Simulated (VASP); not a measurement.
## CuI: 7 runs along one coordinate

System: CuI (P4/nmm, 4 atoms in the cell).
Method: Kohn-Sham DFT of a periodic cell, PBE, VASP PAW PBE potentials, recommended, no spin polarisation (VASP 6.6.1).

The 7 runs differ only in the geometry, by an even scaling of the cell at fixed fractional positions. The structure derives from a Materials Project entry.

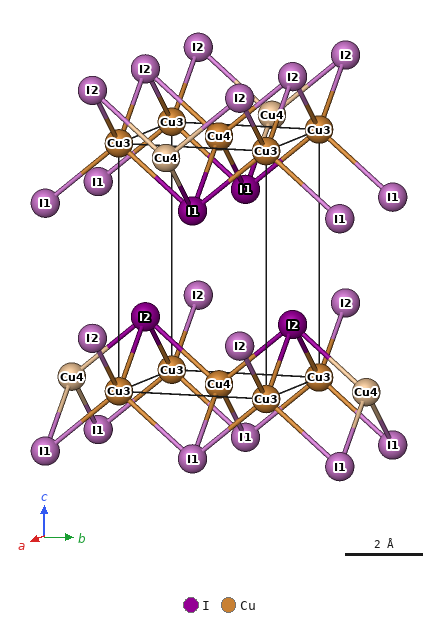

Figure 1. The structure of run 4 (ball-and-stick view of the cell of the calculation, seen slightly off an axis; neighbours outside the cell are drawn fainter; atoms are numbered from 1 in the order of the input).

### INCAR of run 4
```
PREC = Accurate ; ENCUT = 520
EDIFF = 1E-7 ; ISMEAR = -1
SIGMA = 0.05 ; LREAL = F
LASPH = T ; NELM = 80
ALGO = Normal ; ISIF = 2
LWAVE = F ; LCHARG = F
GGA = PE ; NBANDS = 26
```

### KPOINTS of run 4
```
regular mesh
0
Gamma
  7 7 4
```

### POSCAR of run 4
```
CuI
1.0
    4.0901961900      0.0000000000      0.0000000000
    0.0000000000      4.0901961900      0.0000000000
    0.0000000000      0.0000000000      6.5514580400
I Cu
2 2
Direct
    0.0000000000      0.5000000000      0.7430343600
    0.5000000000      0.0000000000      0.2569656400
    0.0000000000      0.0000000000      0.0000000000
    0.5000000000      0.5000000000      0.0000000000
```

Command:
```bash
cat potpaw_PBE.64/I/POTCAR potpaw_PBE.64/Cu/POTCAR > POTCAR
mpirun -np 1 vasp_std > vasp.out
```

Run 5 has the same physical settings and fractional positions; its lattice vectors (Å) are:
```
   4.117284    0.000000    0.000000
   0.000000    4.117284    0.000000
   0.000000    0.000000    6.594846
```

### Results, with one run withheld

| run | volume per atom (Å³) | free energy per atom, from the lowest run given (meV) | pressure (GPa) | gap on the mesh (eV) |
| --- | --- | --- | --- | --- |
| 1 | 25.757 | 34.17 | 4.84 | 1.74 |
| 2 | 26.305 | 20.06 | 3.57 | 1.70 |
| 3 | 26.853 | 10.02 | 2.35 | 1.66 |
| 4 | 27.401 | 3.59 | 1.36 | 1.62 |
| 5 | 27.949 | ? | ? | ? |
| 6 | 28.497 | 0.00 | −0.30 | 1.55 |
| 7 | 29.045 | 2.16 | −1.00 | 1.52 |

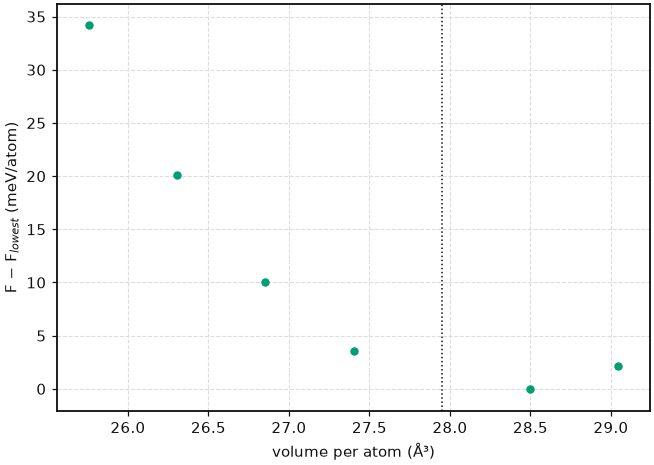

Figure 2. Free energy per atom of the runs given; the dotted line marks run 5.

What should run 5 give?

A cubic polynomial in V^(−2/3) (the Birch–Murnaghan form), fitted to the 6 runs given, misses them by under 0.01 meV per atom. With x = V^(−2/3) − 0.11038 Å⁻², it reads F = 4.8346 + 3750.2 x + 7.1139e+05 x² + 3.5248e+06 x³ (meV per atom). At run 5 it gives 0.37 meV per atom, and the run itself gives 0.37. The slope of the fit gives a pressure −dF/dV of 0.51 GPa there, and the run prints 0.48 GPa. The fit has its minimum at 28.297 Å³ per atom, where V d²F/dV² gives 39.9 GPa. Cell shape and fractional positions are held, so this is the stiffness under even scaling; the relaxed bulk modulus wasn't computed and can be far lower in a crystal of layers, chains or molecules like this one. The gap on the mesh goes, without turning, from 1.74 eV in run 1 to 1.52 eV in run 7; run 5 has 1.59 eV. These are gaps of this functional on this mesh, which can miss the band edges; they aren't the measured gap.

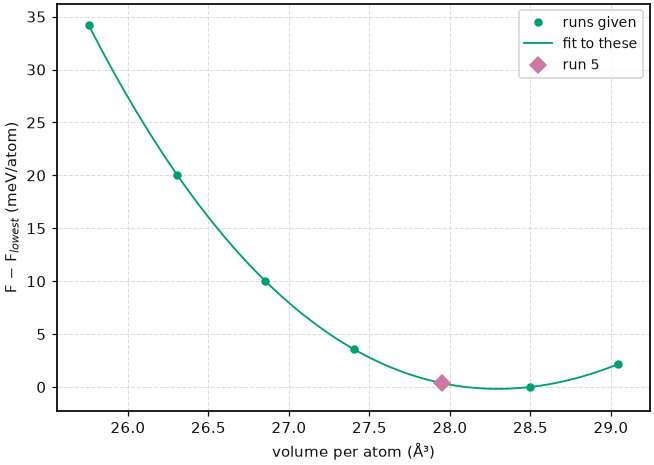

Figure 3. The fit and the withheld run.

### OSZICAR and lines of OUTCAR (run 5)
```
N       E                     dE             d eps       ncg     rms          rms(c)
DAV:   1     0.276688293829E+03    0.27669E+03   -0.15056E+04  1560   0.148E+03
DAV:   2     0.167730290395E+02   -0.25992E+03   -0.24688E+03  1566   0.314E+02
DAV:   3    -0.102361876639E+02   -0.27009E+02   -0.26398E+02  2084   0.123E+02
DAV:   4    -0.116209222959E+02   -0.13847E+01   -0.13806E+01  2108   0.252E+01
DAV:   5    -0.116792020123E+02   -0.58280E-01   -0.58272E-01  2410   0.494E+00    0.897E+00
DAV:   6    -0.114782356867E+02    0.20097E+00   -0.81918E+00  1876   0.630E+01    0.594E+00
DAV:   7    -0.110982307653E+02    0.38000E+00   -0.20982E+00  1916   0.408E+01    0.312E+00
DAV:   8    -0.111092391655E+02   -0.11008E-01   -0.17568E-01  2524   0.557E+00    0.822E-01
DAV:   9    -0.110956623498E+02    0.13577E-01   -0.64113E-02  2150   0.612E+00    0.333E-01
DAV:  10    -0.110962748572E+02   -0.61251E-03   -0.39684E-03  2428   0.849E-01    0.233E-01
DAV:  11    -0.110961352562E+02    0.13960E-03   -0.98329E-04  2260   0.754E-01    0.104E-01
DAV:  12    -0.110961638775E+02   -0.28621E-04   -0.19730E-04  1740   0.734E-02    0.235E-02
DAV:  13    -0.110961706925E+02   -0.68150E-05   -0.18890E-05  2468   0.692E-02    0.176E-02
DAV:  14    -0.110961743326E+02   -0.36401E-05   -0.92860E-06  2206   0.389E-02    0.157E-02
DAV:  15    -0.110961736253E+02    0.70730E-06   -0.14439E-06  2448   0.285E-02    0.738E-03
DAV:  16    -0.110961734943E+02    0.13094E-06   -0.75640E-07  2358   0.109E-02    0.358E-03
DAV:  17    -0.110961733670E+02    0.12740E-06   -0.14841E-07  1080   0.991E-03    0.288E-03
DAV:  18    -0.110961734315E+02   -0.64588E-07   -0.10129E-07  1236   0.608E-03
   1 F= -.11096173E+02 E0= -.11096173E+02  d E =-.540305E-08
[... from OUTCAR:]
  free energy    TOTEN  =       -11.09617343 eV
  energy without entropy =      -11.09617343  energy(sigma->0) =      -11.09617343
 E-fermi :   5.0369     XC(G=0):  -8.8862     alpha+bet : -9.1779
  free  energy   TOTEN  =       -11.0961734315 eV
  energy  without entropy=      -11.0961734261  energy(sigma->0) =      -11.09617343
```

Wall-clock times with 4 atoms in the input: PBE equation of state (6 runs), 73 s to 1.7 min each; PBE single point, 2 min. They ran on one MPI rank of Intel Xeon Platinum 8488C (Sapphire Rapids). The times give a sense of scale, and aren't a controlled comparison. The hosts were shared, so the times are rough.
